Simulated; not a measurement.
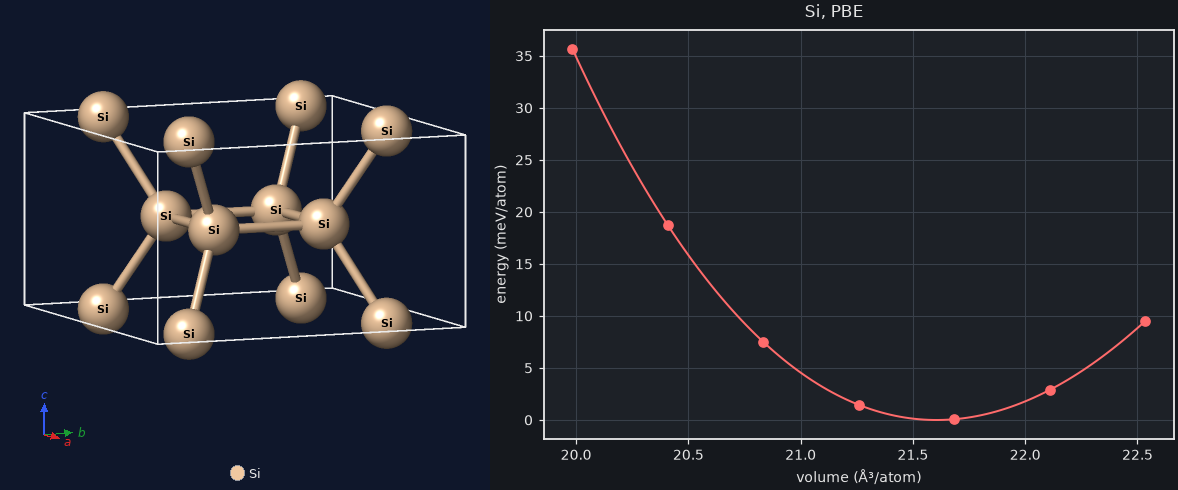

The figure shows the energy against volume for Si, space group I4/mmm (No. 139). The conventional cell is drawn beside the plot.

The given structure:
```yaml
crystal:
  lattice:
    - [-3.32544, 3.32544, 1.92239]
    - [3.32544, -3.32544, 1.92239]
    - [3.32544, 3.32544, -1.92239]
  atoms:
    - { symbol: Si, position: [0.82120, 0.17880, 0.00000] }
    - { symbol: Si, position: [0.17880, 0.82120, 0.00000] }
    - { symbol: Si, position: [0.82120, 0.82120, 0.64240] }
    - { symbol: Si, position: [0.17880, 0.17880, 0.35760] }
```

Method: plane-wave DFT, no spin polarisation; energies at scaled volumes of the given cell, shape and fractions fixed, counted from the fit's minimum, third-order Birch-Murnaghan fit. Level: PBE.

k mesh 8×8×8; occupations Fermi–Dirac; smearing width 0.05 eV; potentials built-in PAW; wave cutoff 420 eV; density cutoff 1680 eV.

Question: How stiff is the solid, and where is its volume at rest?

Answer: A third-order Birch–Murnaghan fit gives V0 = 21.61 Å³/atom, B0 = 82 GPa and B′ = 4.2.

Keep in mind: the atomic fractions, and in a volume scan the shape, are frozen while scaling, which makes layered, chain and framework solids too stiff.

The computed values:

```csv
volume (Å³/atom),energy (meV/atom)
19.98,35.69
20.41,18.74
20.83,7.51
21.26,1.46
21.68,0.07
22.11,2.89
22.53,9.49
```

The PBE equation of state behind this (4 atoms in its input) took 14 s of wall time on 2 threads of Arm Neoverse V1. The host was shared with other jobs. The program was a development build.
